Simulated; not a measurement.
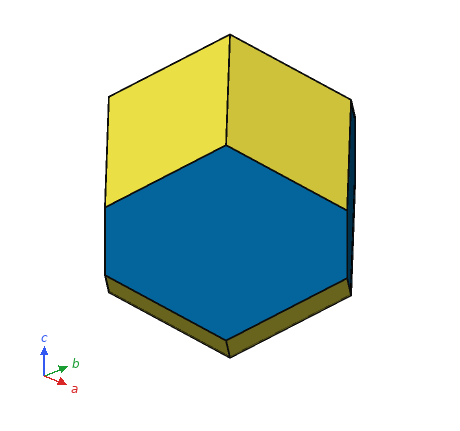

The shape was computed with the Donnay–Harker form of the Bravais–Friedel law: planes with larger spacing d grow more slowly and so show as larger faces; centring, glide planes and screw axes halve or divide d. Faces of one form share a colour. Cell of Si: space group I4/mmm (No. 139), a = 3.239 Å, b = 3.239 Å, c = 2.619 Å, α = 90.00°, β = 90.00°, γ = 90.00°. The structure is the input geometry of an electronic-structure calculation and need not be at equilibrium. Forms under 0.4 % of the area are left out.

Question: Index the forms that can be seen.

Answer: yellow: {101} (d = 2.04 Å, 52 % of the area); blue: {110} (d = 2.29 Å, 48 % of the area).

Cost: a run of the PBE+D3(BJ) single point behind this took 10 s on one thread (processor not recorded). The program was a development build.
